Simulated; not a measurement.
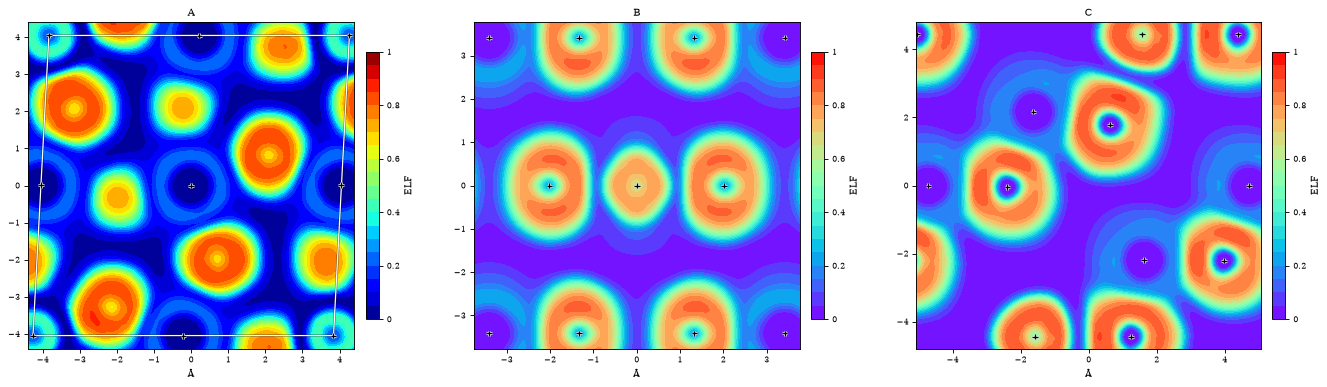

The electron localisation function of 3 systems, each on a plane through atoms (crosses mark nuclei in the plane).

Computed with an electronic-structure code, DFT PBE, scalar-relativistic, plane waves, PAW.

System 1: MgIn15O24 (cell with a defect), the (010) plane of the calculation cell. Spin-polarised.

```
Mg In O
1.0
    -5.57524   -3.21886    4.91903
     5.57524   -3.21886    4.91903
     0.00000    6.43773    4.91903
Mg In O
1 15 24
Direct
  0.64381 0.64381 0.64381
  0.14323 0.14241 0.64496
  0.14241 0.64496 0.14323
  0.64496 0.14323 0.14241
  0.85275 0.85275 0.85275
  0.36163 0.35917 0.85596
  0.35917 0.85596 0.36163
  0.85596 0.36163 0.35917
  0.35742 0.35742 0.35742
  0.85302 0.85468 0.36250
  0.85468 0.36250 0.85302
  0.36250 0.85302 0.85468
  0.14218 0.14218 0.14218
  0.64319 0.64312 0.14476
  0.64312 0.14476 0.64319
  0.14476 0.64319 0.64312
  0.60184 0.25007 0.39735
  0.10086 0.75108 0.39842
  0.10062 0.25272 0.89837
  0.60331 0.74210 0.89815
  0.25007 0.39735 0.60184
  0.74210 0.89815 0.60331
  0.75108 0.39842 0.10086
  0.25272 0.89837 0.10062
  0.39735 0.60184 0.25007
  0.89837 0.10062 0.25272
  0.89815 0.60331 0.74210
  0.39842 0.10086 0.75108
  0.40220 0.74408 0.60306
  0.89953 0.24947 0.60110
  0.89800 0.75090 0.10091
  0.39895 0.25068 0.10145
  0.60306 0.40220 0.74408
  0.10091 0.89800 0.75090
  0.10145 0.39895 0.25068
  0.60110 0.89953 0.24947
  0.74408 0.60306 0.40220
  0.25068 0.10145 0.39895
  0.24947 0.60110 0.89953
  0.75090 0.10091 0.89800
```

System 2: KZn15S16 (cell with a defect), the (101̄) plane of the calculation cell. Spin-polarised.

```yaml
crystal:
  lattice:
    - [5.44236, 5.44236, 5.44236]
    - [-5.44236, 5.44236, -5.44236]
    - [-5.44236, -5.44236, 5.44236]
  atoms:
    - { symbol: K, position: [0.50000, 0.25000, 0.25000] }
    - { symbol: Zn, position: [0.50000, 0.99579, 0.50521] }
    - { symbol: Zn, position: [0.75521, 0.99579, 0.25000] }
    - { symbol: Zn, position: [0.50000, 0.75000, 0.75000] }
    - { symbol: Zn, position: [0.75421, 0.75942, 0.50421] }
    - { symbol: Zn, position: [0.00000, 0.75000, 0.25000] }
    - { symbol: Zn, position: [0.50000, 0.50521, 0.99579] }
    - { symbol: Zn, position: [0.75421, 0.50421, 0.75942] }
    - { symbol: Zn, position: [0.00942, 0.50421, 0.50421] }
    - { symbol: Zn, position: [0.24579, 0.50521, 0.25000] }
    - { symbol: Zn, position: [0.75521, 0.25000, 0.99579] }
    - { symbol: Zn, position: [0.00000, 0.25000, 0.75000] }
    - { symbol: Zn, position: [0.24579, 0.25000, 0.50521] }
    - { symbol: Zn, position: [0.99058, 0.99479, 0.99479] }
    - { symbol: Zn, position: [0.24479, 0.99479, 0.74058] }
    - { symbol: Zn, position: [0.24479, 0.74058, 0.99479] }
    - { symbol: S, position: [0.20176, 0.95176, 0.95176] }
    - { symbol: S, position: [0.24819, 0.75494, 0.25000] }
    - { symbol: S, position: [0.50000, 0.75494, 0.99819] }
    - { symbol: S, position: [0.25675, 0.50181, 0.50181] }
    - { symbol: S, position: [0.50000, 0.54824, 0.25000] }
    - { symbol: S, position: [0.75181, 0.50181, 0.00675] }
    - { symbol: S, position: [0.24819, 0.25000, 0.75494] }
    - { symbol: S, position: [0.50000, 0.25000, 0.54824] }
    - { symbol: S, position: [0.79824, 0.25000, 0.25000] }
    - { symbol: S, position: [0.00494, 0.25000, 0.99819] }
    - { symbol: S, position: [0.50000, 0.99819, 0.75494] }
    - { symbol: S, position: [0.75181, 0.00675, 0.50181] }
    - { symbol: S, position: [0.00494, 0.99819, 0.25000] }
    - { symbol: S, position: [0.74325, 0.74506, 0.74506] }
    - { symbol: S, position: [0.99506, 0.74506, 0.49325] }
    - { symbol: S, position: [0.99506, 0.49325, 0.74506] }
```

System 3: VSn7O16 (cell with a defect), the (001) plane of the calculation cell. Spin-polarised.

```
V Sn O
1.0
    -4.82719    4.82719    0.00000
    -4.82719   -4.82719    0.00000
     4.82719    0.00000    6.47630
V Sn O
1 7 16
Direct
  0.62500 0.12500 0.25000
  0.87161 0.37161 0.74322
  0.12500 0.62500 0.25000
  0.37839 0.87839 0.75678
  0.50149 0.50149 0.00299
  0.74851 0.74851 0.49701
  0.00110 0.00110 0.00220
  0.24890 0.24890 0.49780
  0.92051 0.12500 0.25000
  0.18277 0.37542 0.75084
  0.43004 0.62500 0.25000
  0.68193 0.87458 0.74916
  0.32949 0.12500 0.25000
  0.56807 0.37542 0.75084
  0.81996 0.62500 0.25000
  0.06723 0.87458 0.74916
  0.50875 0.19486 0.01750
  0.74125 0.42735 0.48250
  0.99914 0.69277 0.99828
  0.25086 0.94449 0.50172
  0.50875 0.82265 0.01750
  0.74125 0.05514 0.48250
  0.99914 0.30551 0.99828
  0.25086 0.55723 0.50172
```

### Match each panel to its system.

Panel A is system 1, MgIn15O24: the plane holds Mg and In. Panel B is system 3, VSn7O16: the plane holds V, Sn and O. Sn–O (2.08 Å): the ELF peaks at about 0.80 in the valence shell of O, 0.6 Å from its nucleus, and is about 0.25 at the midpoint (no localised pair shows between them). Panel C is system 2, KZn15S16: the plane holds K, Zn and S. Zn–S (2.29 Å): the ELF peaks at about 0.90 in the valence shell of S, 0.9 Å from its nucleus, and is about 0.55 at the midpoint.

Cost: 3 timed runs behind this (PBE relaxation; inputs of 24 to 40 atoms) needed 56 s to 1.7 min of wall time each, on 8 threads of Arm Neoverse V1 or Arm Neoverse V2. Launch command: `dft run input.yaml --threads 8 --pin off --max-ram 16384MiB --backend cpu --events-out ev --progress --plain --runs-dir out`. The hosts were shared with other jobs. The program was a development build.
